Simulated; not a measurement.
```cif
data_structure
_symmetry_space_group_name_H-M 'P 1'
_symmetry_Int_Tables_number 1
_cell_length_a 3.8245
_cell_length_b 3.8245
_cell_length_c 11.6879
_cell_angle_alpha 90.000
_cell_angle_beta 90.000
_cell_angle_gamma 120.000
_cell_volume 148.05
loop_
_atom_site_label
_atom_site_type_symbol
_atom_site_fract_x
_atom_site_fract_y
_atom_site_fract_z
_atom_site_occupancy
Sb1 Sb 0.66667 0.33333 0.75000 1
Sb2 Sb 0.33333 0.66667 0.25000 1
Se1 Se 0.33333 0.66667 0.90378 1
Se2 Se 0.66667 0.33333 0.40378 1
Se3 Se 0.33333 0.66667 0.59622 1
Se4 Se 0.66667 0.33333 0.09622 1
```

Space group P6₃/mmc.

Method: DFT PBEsol, scalar-relativistic, plane waves, PAW.

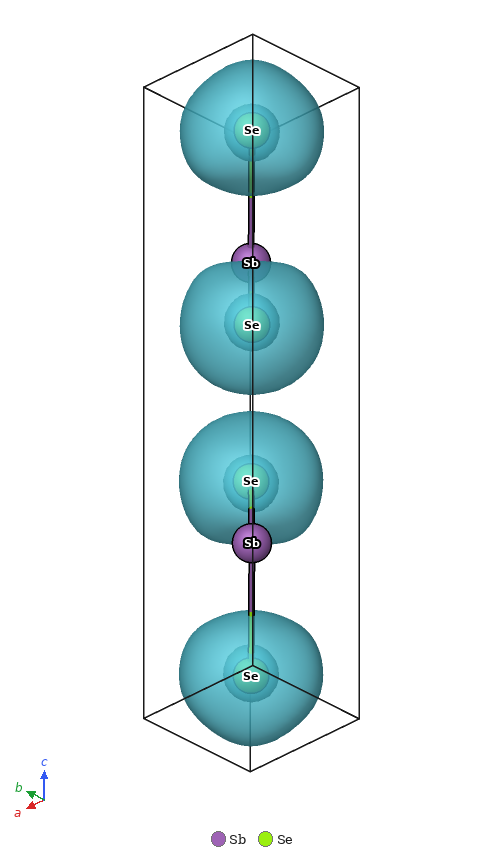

SbSe₂. Isosurface of the electron localisation function at 0.6 (cyan), seen at an oblique angle. Core shells and regions of very low density are left out. Sticks mark near contacts.

In a PAW calculation such maps are meaningful between the atoms, not at the nuclei.

**Describe the localisation domains.**

At this value the surface marks out four regions wrapped around Se (the valence shell of each), counted in one cell of 6 atoms. Regions shared between cells count once.

Values along some short contacts:
Sb–Se (2.85 Å): the ELF is about 0.55 at the midpoint.

The PBEsol cell relaxation behind this (6 atoms in its input) took 1.7 min of wall time on one thread of Intel Xeon Platinum 8488C (Sapphire Rapids), with a peak memory of 0.69 GiB. The command was `dft run input.yaml --threads 1 --pin off --max-ram 2560MiB --backend cpu --events-out ev --progress --plain --runs-dir out`. The host was shared with other jobs. The program was a development build.
